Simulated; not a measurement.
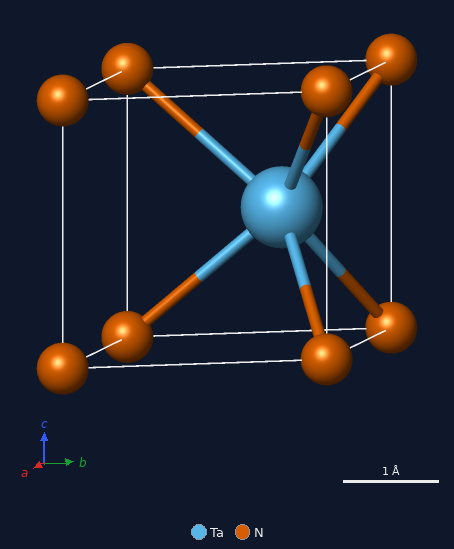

Phonons of a crystal of TaN relaxed at 4 GPa, space group P-6m2 (No. 187), at the zone centre. The picture is a ball-and-stick view of the cell of the calculation, seen slightly off an axis.

Level of theory: DFT LDA, scalar-relativistic, plane waves, PAW. (plane-wave cutoff 420 eV; k-point mesh 18 × 18 × 14; occupations fermi dirac; smearing width 0.15 eV; target pressure 4 GPa; no spin polarisation)

The frequencies depend somewhat on the k-mesh and the smearing.

> List the optical modes.

The calculation's cell holds 2 atoms, so there are 3 optical modes, in 2 levels. The optical modes span E′ + A₂″. No level is unstable.

```tsv
level	symmetry	frequency (cm⁻¹)	activity
1	E′	551	infrared- and Raman-active
2	A₂″	582	infrared-active
```

In this calculation the crystal has no gap, so free carriers would screen its infrared response.

The displacement patterns (one member of each degenerate set):

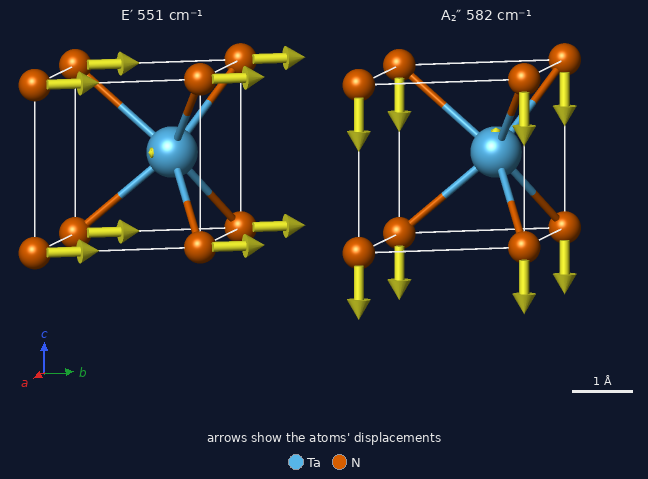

The LDA phonon run behind this took 40 s of wall time on one thread of Intel Xeon 6975P-C (Granite Rapids), with a peak memory of 0.87 GiB. Command: `dft run input.yaml --threads 1 --pin off --max-ram 3072MiB --backend cpu --events-out ev --progress --plain --runs-dir out`. The host was shared with other jobs. The program was a development build.
